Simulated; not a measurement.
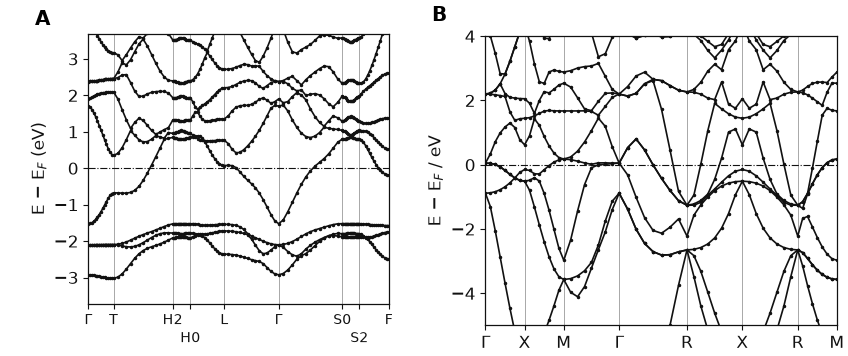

Two computed band structures (energies from the Fermi level, put mid-gap where there is a gap).

**Match each plot to its system.**
1. Ba₂N, space group R-3m (No. 166), 3 atoms in the cell; LDA, the program
2. ZrHg₃, space group Pm-3m (No. 221), 4 atoms in the cell; PBEsol, the program

A is 1 (Ba₂N: metal, path Γ–T–H2–H0–L–Γ–S0–S2–F); B is 2 (ZrHg₃: metal, path Γ–X–M–Γ–R–X–R–M).

Run times: of two timed runs behind this, the shorter needed 40 s of wall time and the longer 70 s, on one thread of Arm Neoverse V1 or Arm Neoverse V2. Shared hosts; development build.
